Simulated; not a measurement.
LiPb (2 atoms in the cell), run with an electronic-structure code.

```
crystal:
  lattice:
    - [3.5761385065, 0.0, 0.0]
    - [0.0, 3.5761385065, 0.0]
    - [0.0, 0.0, 3.5761385065]
  atoms:
    - { symbol: Li, position: [0.5, 0.5, 0.5] }
    - { symbol: Pb, position: [0.0, 0.0, 0.0] }
basis:
  ecutwfc: 420
kpoints:
  mp_grid: { grid: [12, 12, 12] }
hamiltonian:
  xc: pbe
scf:
  occupations: { method: gaussian, width: 5.0 }
  max_iter: 50
output:
  forces: true
  eigenvalues: true
  stress: true
```

Run as:
```bash
dft run input.yaml --threads 1 --pin off --max-ram 3072MiB --backend cpu --events-out ev --progress --plain --runs-dir out
```

Question: What does the convergence history look like?

Answer: It converged, after 7 iterations. The residual falls at every step. The input holds a fault (a smearing of electronvolts). The SCF closed all the same, which doesn't make the results meaningful for the real system.

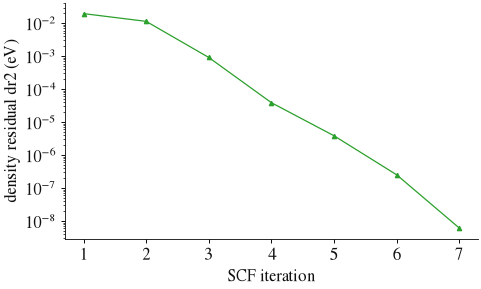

SCF iterations of a calculation: density residual dr2. The starting density is a sum of atomic densities corrected by a trained network.
